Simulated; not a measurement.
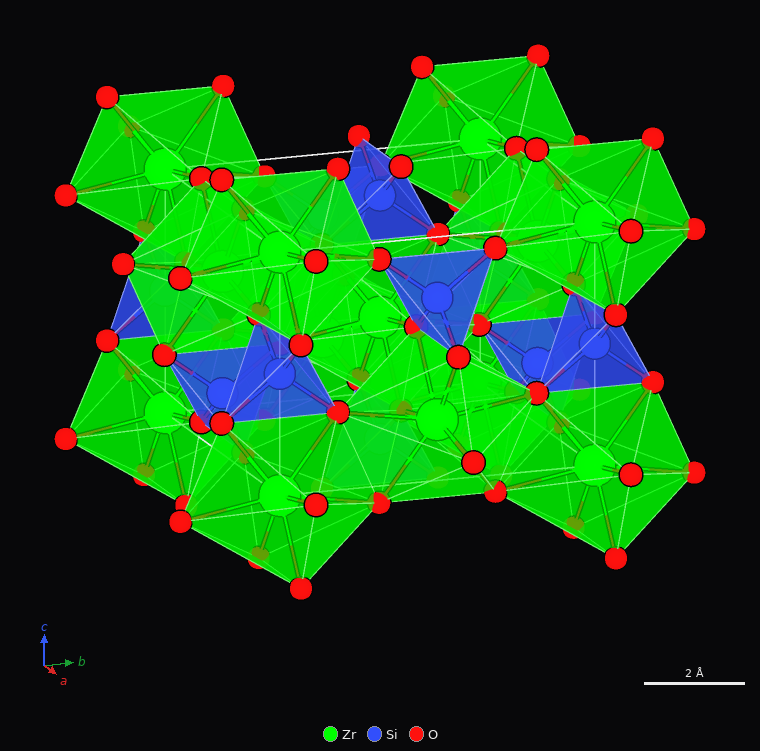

**Figure 1.** The structure (polyhedral view of the cell 2 times as large as that of the calculation, set on its symmetry axes, seen slightly off an axis; polyhedra are completed across the faces of the cell).

# Single-point calculation of ZrSiO4

The run: single-point calculation of ZrSiO4 (I4₁/amd, 12 atoms in the cell). Method and program: DFT PBEsol, scalar-relativistic, plane waves, PAW, PAW set soft_1, no spin polarisation.

The structure derives from an entry of the Crystallography Open Database. Figures and captions count atoms from 1; the log counts them from 0 in places.

### The input
```yaml
crystal:
  lattice:
    - [-3.3686271827, 3.3686271827, 2.5369131313]
    - [3.3686271827, -3.3686271827, 2.5369131313]
    - [3.3686271827, 3.3686271827, -2.5369131313]
  atoms:
    - { symbol: Zr, position: [0.75, 0.25, 0.5] }
    - { symbol: Zr, position: [0.0, 0.0, 0.0] }
    - { symbol: Si, position: [0.25, 0.75, 0.5] }
    - { symbol: Si, position: [0.5, 0.5, 0.0] }
    - { symbol: O, position: [0.1345817308, 0.3189709775, 0.8156107533] }
    - { symbol: O, position: [0.0689709775, 0.7533602242, 0.6843892467] }
    - { symbol: O, position: [0.5033602242, 0.3189709775, 0.1843892467] }
    - { symbol: O, position: [0.0689709775, 0.3845817308, 0.3156107533] }
    - { symbol: O, position: [0.6154182692, 0.9310290225, 0.6843892467] }
    - { symbol: O, position: [0.6810290225, 0.8654182692, 0.1843892467] }
    - { symbol: O, position: [0.2466397758, 0.9310290225, 0.3156107533] }
    - { symbol: O, position: [0.6810290225, 0.4966397758, 0.8156107533] }
basis:
  ecutwfc: 520.0
kpoints:
  mp_grid: { grid: [6, 6, 6] }
hamiltonian:
  xc: pbesol
  pseudopotentials: { kind: paw, paw: { folder: soft_1 } }
scf:
  occupations: { method: gaussian, width: 0.05 }
output:
  forces: true
  stress: true
  eigenvalues: true
  write_density: true
  write_potential: true
  elf: true
  volumetric_format: npy
```

Machine: 4 threads of Arm Neoverse N1, 98 GiB of memory available, shared host.

Launch command:
```bash
dft run input.yaml --threads 4 --pin off --max-ram 8192MiB --backend cpu --events-out ev --progress --plain --runs-dir out
```

### The program's output
```
Warning: [file] the record states the generating functional pbe (its physics header spells it `PBE`), which answers neither for hamiltonian.xc's functional nor for the pbesol family's — results may be inconsistent (PPs are generated against a specific XC)
Warning: [file] the record states the generating functional pbe (its physics header spells it `PBE`), which answers neither for hamiltonian.xc's functional nor for the pbesol family's — results may be inconsistent (PPs are generated against a specific XC)
Warning: [file] the record states the generating functional pbe (its physics header spells it `PBE`), which answers neither for hamiltonian.xc's functional nor for the pbesol family's — results may be inconsistent (PPs are generated against a specific XC)
Engine: dft, aarch64-unknown-linux-gnu
Pseudopotentials: kind: paw
Pseudopotential: Zr, paw, valence charge 12, recommended cutoff 420 eV (normal), [file]
Pseudopotential: Si, paw, valence charge 4, recommended cutoff 420 eV (normal), [file]
Pseudopotential: O, paw, valence charge 6, recommended cutoff 420 eV (normal), [file]
Functional definition: PBEsol
  exchange = pbesol_x
  correlation = pbesol_c
Crystal: 12 atoms, lattice volume = 115.152 Å³
Basis set: ecut = 520 eV, 3089 PW (Γ), exchange–correlation on 90×90×90 points (8 copies of the dense FFT grid, shifted against one another)
Bands: 52, of which v1, the nominal top of the filled ones, is band 40 counted from 1 (39 counted from 0)
Symmetry: 16 space group operations
Space group: I41/amd (ITA 141), of the structure as read, at distance tolerance 4.9e-5 Å
k-points: 30 of 216
Non-local potential: Zr, projectors of the file, l = 0: 3, l = 1: 2, l = 2: 2, l = 3: 1
Non-local potential: Si, projectors of the file, l = 0: 2, l = 1: 2, l = 2: 1
Non-local potential: O, projectors of the file, l = 0: 2, l = 1: 2, l = 2: 1
PAW form: soft (Blöchl's): semilocal exchange-correlation on the pseudo side does not see the compensation charge
PAW frozen core: Zr, regenerated for the run's functional, and the local potential with it (the file was generated under x = pbe(κ = 0.804, μ = 0.2195149727645171), c = pbe(β = 0.06672455060314922))
PAW frozen core: Si, regenerated for the run's functional, and the local potential with it (the file was generated under x = pbe(κ = 0.804, μ = 0.2195149727645171), c = pbe(β = 0.06672455060314922))
PAW frozen core: O, regenerated for the run's functional, and the local potential with it (the file was generated under x = pbe(κ = 0.804, μ = 0.2195149727645171), c = pbe(β = 0.06672455060314922))
PAW one-centre angular grid: Zr, 590 points (default); XC on 64 Gauss nodes
PAW one-centre angular grid: Si, 110 points (default); XC on 64 Gauss nodes
PAW one-centre angular grid: O, 110 points (default); XC on 64 Gauss nodes
Initial density: superposition of atomic densities (chi_scale 0.1, normalization cell, long waves kept (reshape's long-wave potential 0.01 eV rms))
Initial wavefunctions: pseudopotential atomic-orbital guess
Functional: x = pbesol(κ = 0.804, μ = 0.12345679012345678), c = pbesol(β = 0.046)
SCF iter   1: F=—  HF=-14003.184022 eV  |F-HF|=—  |Δ(HF+E_count)|=         —  Δρ=1.02e-1  dr2=1.17e1  ethr=3.10e-3  ⟨swp⟩=6.3  Hψ=6642  notcnv=0  defer=10
preconditioner: auto → Resta (q_TF=auto, 2.568 Å⁻¹)  ε∞=4.0  [insulator: Δε(μ)=4.684 eV  Ē_g=17.534 eV  σ=0.050 eV  W_gap=1.00  n_scr=34 (ndim 8)  ℏωp=30.2 eV  f_vac=0.000  D(μ)=0.00/eV (n_scr^D=0)  ε∞_Penn≈4.0]
SCF iter   2: F=—  HF=-14000.299221 eV  |F-HF|=—  |Δ(HF+E_count)|=    2.88e0  Δρ=4.48e-2  dr2=2.33e0  ethr=3.10e-3  ⟨swp⟩=2.3  Hψ=2963  notcnv=0  defer=181
SCF iter   3: F=—  HF=-13999.703218 eV  |F-HF|=—  |Δ(HF+E_count)|=   5.96e-1  Δρ=1.68e-2  dr2=3.74e-1  ethr=2.92e-3  ⟨swp⟩=2.4  Hψ=2277  notcnv=0  defer=181
SCF iter   4: F=—  HF=-13999.636459 eV  |F-HF|=—  |Δ(HF+E_count)|=   6.68e-2  Δρ=4.54e-3  dr2=2.11e-2  ethr=4.67e-4  ⟨swp⟩=2.4  Hψ=2686  notcnv=0  defer=177
SCF iter   5: F=—  HF=-13999.644170 eV  |F-HF|=—  |Δ(HF+E_count)|=   7.71e-3  Δρ=8.32e-4  dr2=8.81e-4  ethr=2.64e-5  ⟨swp⟩=2.6  Hψ=2726  notcnv=0  defer=178
SCF iter   6: F=—  HF=-13999.645039 eV  |F-HF|=—  |Δ(HF+E_count)|=   8.69e-4  Δρ=1.47e-4  dr2=1.77e-5  ethr=1.10e-6  ⟨swp⟩=2.0  Hψ=2246  notcnv=0  defer=178
SCF iter   7: F=—  HF=-13999.645217 eV  |F-HF|=—  |Δ(HF+E_count)|=   1.78e-4  Δρ=2.91e-5  dr2=9.60e-7  ethr=2.21e-8  ⟨swp⟩=2.0  Hψ=2569  notcnv=0  defer=178
SCF iter   8: F=-13999.645218 eV  HF=-13999.645218 eV  |F-HF|=1.52e-8  |Δ(HF+E_count)|=   1.13e-6  Δρ=5.19e-6  dr2=2.38e-8  ethr=1.25e-10  ⟨swp⟩=18.1  Hψ=13249  notcnv=0
SCF 1 converged in 8 iterations: F = -13999.645218 eV  dr2 = 2.38e-8
  greatest PAW one-centre occupation: 0.997 electrons in one spin orbital (limit 2), on the Zr atom at site 1 (counted from 0), in its partial waves of l = 0
```

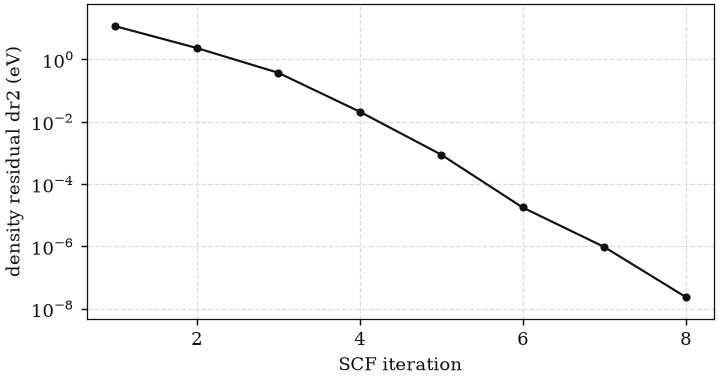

**Figure 2.** Convergence of the self-consistent field: density residual dr2 against the SCF iteration. The residual falls at every step.

```
SCF converged after 8 iterations
Free energy (F): -13999.645218 eV
Harris-Foulkes:  -13999.645218 eV  (|F-HF|=1.52e-8)
Internal energy: -13999.645218 eV  (E = F + TS)
E sigma→0 (E₀):  -13999.645218 eV
Fermi energy:    12.071657 eV
--- Per-component energies (eV) ---
  E_band       = -156.532879
  E_kinetic    = 2137.911437
  E_local      = -4120.985543  (includes V_loc(G=0)·N_el)
  E_nonlocal   = 626.225732
  E_hartree    = 1484.465157
  E_xc         = -1006.641054
  E_vxc        = -1214.547610  (∫ρ·V_xc dr)
  E_paw        = -8082.025913  (= ΣΔE_a)
  E_vpaw       = -554.067284  (= ΣTr[D̂ρ^β])
  E_aug_tail   = 0.001771  (compensation charges beyond the density's cutoff)
  E_ewald      = -5039.273672
  E_core_change = 0.676867  (= ΣΔE_core)
  E_smearing   = -0.000000  (= −TS)
  E_closure    = 0.000000  (closes the sum)
  Σ components = -13999.645218   (vs F -13999.645218, Δ=0.00e0)
--- Forces (eV/Å), atoms counted from 1 ---
  atom   1  Zr     0.00000000     0.00000000     0.00000000
  atom   2  Zr     0.00000000     0.00000000     0.00000000
  atom   3  Si     0.00000000     0.00000000     0.00000000
  atom   4  Si    -0.00000000     0.00000000     0.00000000
  atom   5  O     -0.00000000    -1.57114562     0.38866679
  atom   6  O      1.57114562     0.00000000     0.38866679
  atom   7  O      0.00000000     1.57114562     0.38866679
  atom   8  O     -1.57114562    -0.00000000     0.38866679
  atom   9  O      0.00000000     1.57114562    -0.38866679
  atom  10  O      1.57114562    -0.00000000    -0.38866679
  atom  11  O      0.00000000    -1.57114562    -0.38866679
  atom  12  O     -1.57114562    -0.00000000    -0.38866679
  max |Σ_I F_I| component: 4.42e-16 eV/Å
--- Stress (GPa, compression-positive) ---
       24.628213      -0.000000      -0.000000
       -0.000000      24.628213      -0.000000
       -0.000000      -0.000000     111.236925
  P = ⅓ Tr σ = 53.4978 GPa (534.978 kbar)
--- Band table (eV; the first three rows and the last of 30) ---
  k-point 0: bands = ["-37.1906", "-37.1462", "-16.1940", "-16.1469", "-15.8601", "-15.8601", "-15.2822", "-15.2822", "-10.2684", "-9.1619", "-7.5656", "-7.5656", "-7.5253", "-7.3592", "-7.3592", "-6.7314", "1.3620", "3.4763", "3.4763", "3.5269", "3.8456", "4.5658", "5.2192", "5.9942", "5.9942", "5.9949", "6.1291", "6.1291", "6.3156", "6.4048", "8.1635", "8.1635", "8.5753", "8.5753", "8.5909", "8.8554", "8.9100", "8.9100", "9.3665", "9.6832", "14.4601", "15.4351", "15.6106", "16.2141", "16.3570", "16.3570", "17.0253", "17.6245", "18.5188", "18.5188", "19.1812", "20.1319"]
  k-point 1: bands = ["-37.1876", "-37.1491", "-16.2135", "-16.1622", "-15.8286", "-15.7987", "-15.3306", "-15.3082", "-10.1547", "-9.1834", "-7.7252", "-7.6103", "-7.4477", "-7.4346", "-7.2984", "-6.7221", "1.5811", "3.4744", "3.5421", "3.6492", "3.9581", "4.7886", "5.3890", "5.3918", "5.4771", "5.9326", "5.9358", "6.4239", "6.4571", "6.9420", "7.9217", "7.9946", "8.2212", "8.5749", "8.6477", "8.8593", "8.8632", "8.8716", "9.2568", "9.6066", "14.4815", "15.4668", "15.6627", "16.4160", "16.4221", "16.4427", "17.2131", "17.8851", "18.3864", "18.4050", "19.1687", "20.2514"]
  k-point 2: bands = ["-37.1795", "-37.1573", "-16.2351", "-16.1972", "-15.7384", "-15.6624", "-15.4537", "-15.3868", "-9.8628", "-9.2826", "-7.7913", "-7.7012", "-7.6302", "-7.5944", "-7.0483", "-6.7439", "2.1751", "3.4784", "3.7508", "3.9634", "3.9777", "4.7331", "4.9055", "5.3361", "5.3531", "5.9689", "6.0406", "6.6184", "6.6214", "7.1898", "7.2745", "7.5727", "7.8246", "8.6221", "8.6522", "8.7149", "8.7807", "8.9392", "8.9718", "9.3966", "14.5988", "15.1570", "16.1523", "16.5628", "16.6068", "16.8772", "17.4641", "18.1040", "18.1650", "18.7200", "18.8841", "20.3073"]
  k-point 29: bands = ["-37.1683", "-37.1683", "-16.1741", "-16.1741", "-15.8933", "-15.8933", "-15.2583", "-15.2583", "-9.7341", "-9.7341", "-7.4882", "-7.4882", "-7.4437", "-7.4437", "-7.1265", "-7.1265", "2.2070", "2.2070", "3.7110", "3.7110", "4.7648", "4.7648", "5.8031", "5.8031", "5.8459", "5.8459", "6.2121", "6.2121", "7.1325", "7.1325", "7.9451", "7.9451", "8.0381", "8.0381", "8.1033", "8.1033", "8.3589", "8.3589", "9.0663", "9.0663", "14.9815", "14.9815", "15.4793", "15.4793", "16.7720", "16.7720", "18.2177", "18.2177", "19.0029", "19.0029", "19.9426", "19.9426"]
```

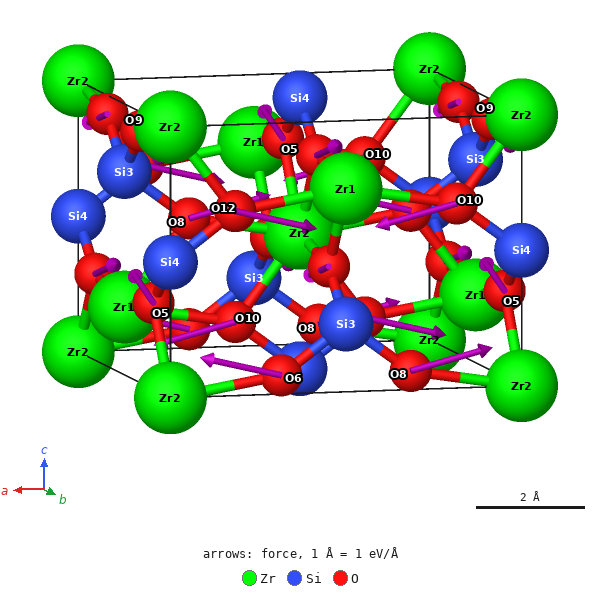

**Figure 3.** Forces on the atoms as pink arrows (ball-and-stick view of the cell 2 times as large as that of the calculation, set on its symmetry axes, seen at an oblique angle; atoms are numbered from 1 in the order of the input). The largest act on all 8 O atoms (1.62 eV/Å). The geometry is not a stationary point of this energy.

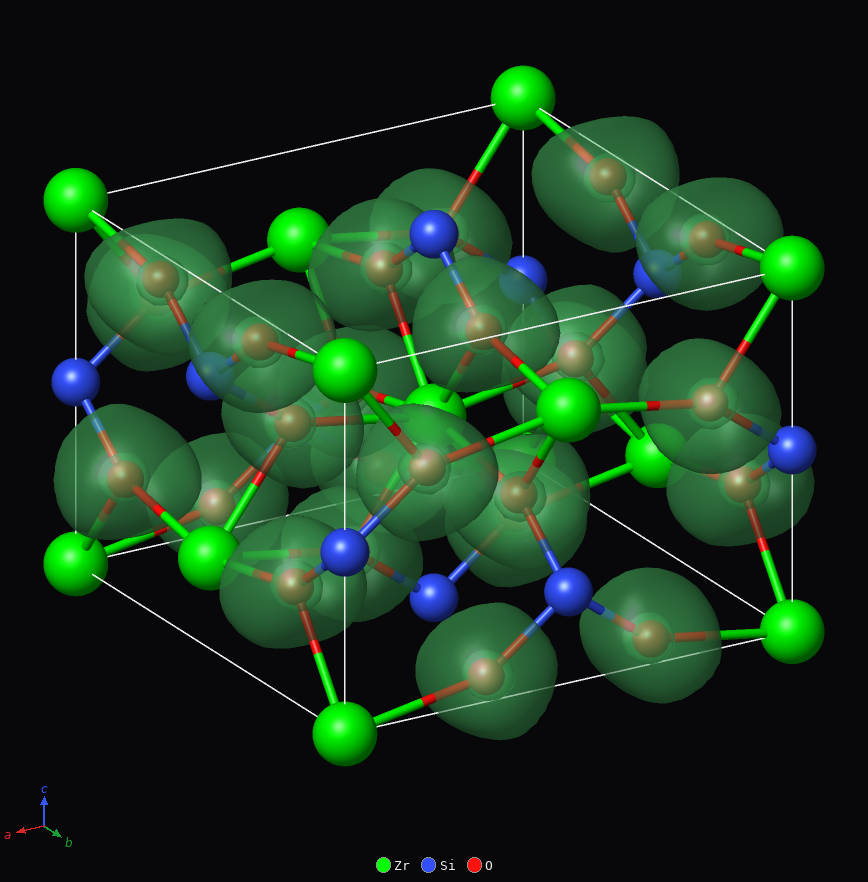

**Figure 4.** Isosurface of the ELF at 0.65 (green), seen at an oblique angle. Core shells and regions of very low density are left out. Sticks mark near contacts. The outline is the cell set on symmetry axes. Values along the shortest contacts: Si–O (1.54 Å): the ELF peaks at about 0.85 between the atoms (a polar covalent bond). Zr–O (2.04 Å): the ELF peaks at about 0.80 in the valence shell of O, 0.6 Å from its nucleus, and drops to about 0.25 between the two atoms. Core electrons are frozen (PAW), so the fields are smoothed inside the atomic spheres.

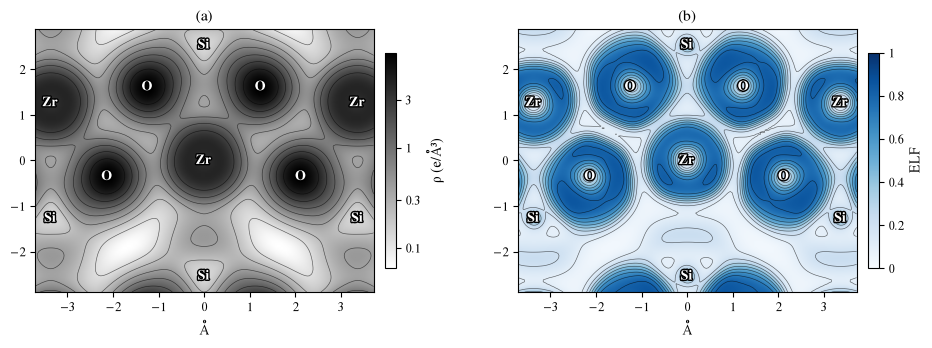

**Figure 5.** (a) valence pseudo-density; (b) ELF on the (010) plane of the conventional cell. Atoms in the plane: Zr, Si and O. Zr–O (2.04 Å): ρ is about 0.8 e/Å³ halfway; the ELF peaks at about 0.80 in the valence shell of O, 0.6 Å from its nucleus, and drops to about 0.25 between the two atoms. Zr–O (2.15 Å): ρ at the midpoint is about 0.56 e/Å³; the ELF peaks at about 0.85 in the valence shell of O, 0.6 Å from its nucleus, and drops to about 0.15 between the two atoms. Away from the nuclei the density in this plane falls to 0.06 e/Å³ at its lowest. The strong features right at Zr lie inside the PAW spheres (semicore, d or f shells) and say nothing about bonding.

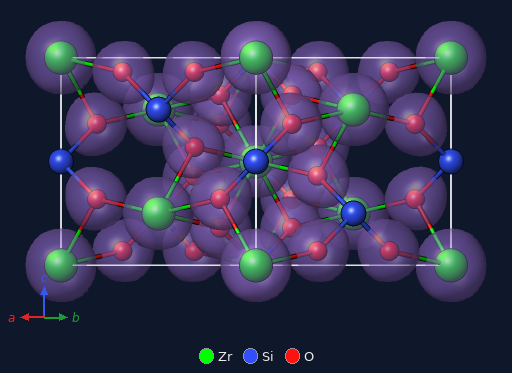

**Figure 6.** Isosurface of the valence pseudo-density at 1 e/Å³ (purple), seen along [110]. Sticks mark near contacts. The outline is the cell set on symmetry axes. At this value the density breaks into separate islands; it holds about 65 % of the electrons treated as valence (semicore included). It is pinched off along the Zr–O (2.04 Å) and Zr–O (2.15 Å) contacts. On the grid the lowest density along these lines, outside the cores, is 1.2 e/Å³ (Si–O, 1.54 Å), 0.78 e/Å³ (Zr–O, 2.04 Å) and 0.54 e/Å³ (Zr–O, 2.15 Å).

### Summary

| quantity | value |
| --- | --- |
| outcome | converged |
| space group (tolerance 0.01 Å) | I4₁/amd (141) |
| electrons treated | 80 |
| free energy | −13999.6452 eV |
| Fermi energy | 12.072 eV |
| gap on the k-point mesh | 4.78 eV |
| pressure | 53.50 GPa |
| largest force (length of the vector) | 1.619 eV/Å |
| wall time | 10 s (CPU time 38 s) |
| peak memory | 0.63 GiB |

### Remarks

Warnings of the run: the PAW datasets were made with another functional.
